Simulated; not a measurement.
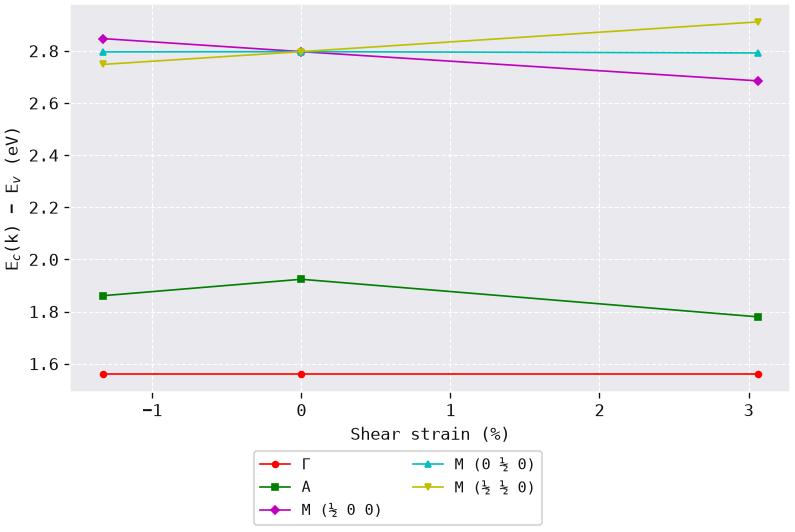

Lowest conduction level at each named k point, counted from the valence-band top at A.

System: YHSe, space group P-6m2 (No. 187), 3 atoms in the cell, relaxed with r2SCAN; unstrained, a = 3.839 Å, c = 3.919 Å (hexagonal axes). The cell is sheared in the xy plane (engineering strain), and the atoms are relaxed again with r2SCAN. Points keep the names of the unstrained cell; those that the strain makes unlike carry their reduced coordinates. PBE, built-in PAW set, no spin polarisation, no spin-orbit coupling, 12×12×6 k mesh, 420 eV cutoff, Fermi-Dirac smearing of 0.02 eV.

> How does the strain split the M points of the conduction band?

Unstrained, the M points are equivalent. At +3.06 % the lowest conduction level is 2.68 eV at M (½ 0 0), 2.79 eV at M (0 ½ 0) and 2.91 eV at M (½ ½ 0) above the valence top, a splitting of 0.23 eV, or 74 meV for each 1 % of strain on average.

> Which of these conduction levels is lowest, and does that change?

The lowest is the one at Γ, over the whole range, so among these points the gap stays indirect.

The values:
```csv
strain,Γ (eV),A (eV),M (½ 0 0) (eV),M (0 ½ 0) (eV),M (½ ½ 0) (eV)
−1.33 %,1.56,1.86,2.85,2.80,2.75
0 %,1.56,1.92,2.80,2.80,2.80
+3.06 %,1.56,1.78,2.69,2.79,2.91
```

Spin-orbit coupling is left out, which matters for Se. LDA, GGA and most meta-GGA functionals understate gaps. The cell comes from a database of computed structures, and whether it is the stable form of this composition wasn't checked.

Cost: 3 timed runs behind this (PBE single point; inputs of 3 atoms) took 1 to 14 s of wall time each, on 4 threads of Arm Neoverse N1 or Intel Xeon 6975P-C (Granite Rapids). Launch command of the longest: `dft run input.yaml --threads 4 --pin off --max-ram 3686MiB --backend cpu --events-out ev --progress --plain --runs-dir out`. The hosts were shared, so the times are rough. The program was a development build.
